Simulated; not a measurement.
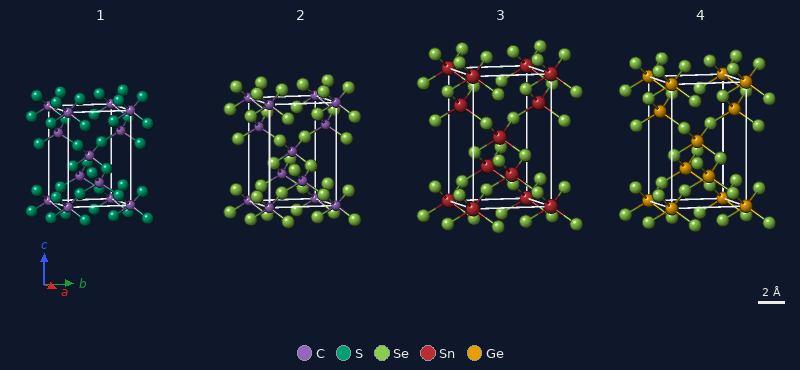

One structure type (space group I-42d for the parent) with different elements on its sites, each relaxed in cell and atoms to zero pressure (within 0.1 GPa). Style: ball-and-stick. Shown: the conventional cell (2 times the calculation's cell), slightly off an axis. Lengths and directions refer to the drawn axes.

All numbers below come from DFT PBE, scalar-relativistic, plane waves, PAW. (plane-wave cutoff 420 eV; occupations gaussian; smearing width 0.02 eV; no spin polarisation) The k-mesh is chosen for each cell (8×8×8, 6×6×6).

### Give the formulas, and rank the crystals by volume per atom, smallest first.

1 = CS2 (16.0 Å³), 2 = CSe2 (19.7 Å³), 4 = GeSe2 (29.5 Å³), 3 = SnSe2 (34.9 Å³).

Run times: 4 of the runs behind this (PBE cell relaxation; inputs of 6 atoms) needed 38 s to 2.6 min of wall time each, on 1 to 4 threads of Arm Neoverse V1. The hosts were shared, so the times are rough. The program was a development build.
